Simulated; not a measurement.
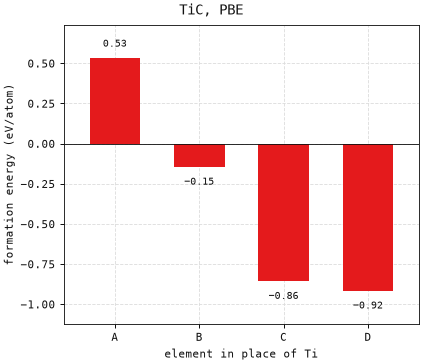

The figure shows the formation energies of the crystals made by putting other elements on the sites of Ti for TiC, space group Fm-3m (No. 225). The labels are replaced by letters. In alphabetical order the cases are: Hf; Sc; Si; Zr.

The given structure:
```
CELL_PARAMETERS angstrom
0.00000 2.16640 2.16640
2.16640 0.00000 2.16640
2.16640 2.16640 0.00000
ATOMIC_POSITIONS crystal
Ti 0.00000 0.00000 0.00000
C 0.50000 0.50000 0.50000
```

Calculation: elements put in turn on all sites of one element of the given relaxed cell, each crystal relaxed again keeping its symmetry; energy over elements is per atom, over the elements' standard states; plane waves with PAW datasets, Γ-centred k mesh; energies extrapolated to zero smearing. Level: PBE, no spin polarisation.

```json
{"setting": "wave cutoff", "value": "420 eV"}
```

Question: Which letter stands for which element in place of Ti?

Answer: A: Si (0.5339 eV/atom); B: Sc (−0.1466 eV/atom); C: Zr (−0.8578 eV/atom); D: Hf (−0.9176 eV/atom).

Timing: 5 timed runs behind this (PBE cell relaxation; inputs of 2 atoms) took 2 to 7.6 s of wall time each (median 4.2 s), on 1 to 4 threads of Arm Neoverse V2 or Intel Xeon Platinum 8559C (Emerald Rapids). The hosts were shared, and the program was a development build.
